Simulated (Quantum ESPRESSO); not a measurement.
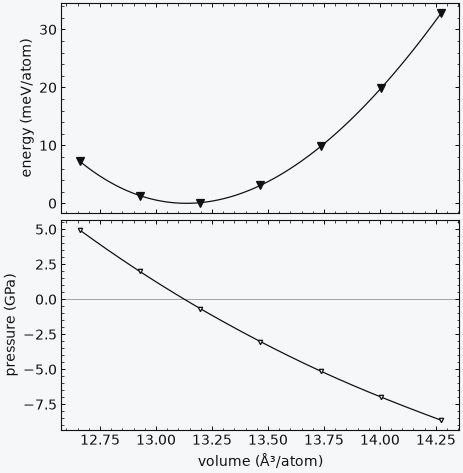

Figure. Energy and pressure against volume for AlCu, space group Pm-3m (No. 221).

A third-order Birch–Murnaghan fit gives V0 = 13.14 Å³/atom, B0 = 125 GPa and B′ = 4.8. The energy is 7.29 meV/atom at volume 12.66 Å³/atom and 32.86 meV/atom at 14.27 Å³/atom; the lowest computed point is at volume 13.20 Å³/atom (0.11 meV/atom), in a single well. The pressure falls from 4.96 GPa at volume 12.66 Å³/atom to −8.64 GPa at 14.27 Å³/atom, and changes sign near 13.13 Å³/atom.

How it was computed, with Quantum ESPRESSO 7.5: plane-wave DFT, no spin polarisation; energies at scaled volumes of the given cell, shape and fractions fixed, counted from the fit's minimum, third-order Birch-Murnaghan fit. Level: r2SCAN.

k mesh 7×7×7; occupations Fermi–Dirac; smearing width 0.05 eV; potentials SG15 PBE 1.2; wave cutoff 1197 eV; density cutoff 4789 eV.

Structure:
```
CELL_PARAMETERS angstrom
2.99751 0.00000 0.00000
0.00000 2.99751 0.00000
0.00000 0.00000 2.99751
ATOMIC_POSITIONS crystal
Cu 0.50000 0.50000 0.50000
Al 0.00000 0.00000 0.00000
```

Caveats: coarse mesh; potentials made for another functional.

Cost: the r2SCAN equation of state behind this (2 atoms in its input) took 12 min of wall time on 2 MPI ranks of Intel Xeon 6975P-C (Granite Rapids). Launch command: `OMP_NUM_THREADS=1 mpirun -n 2 pw.x -nk 2 -in pw.in > pw.out`. The host was shared with other jobs, which can slow a run.
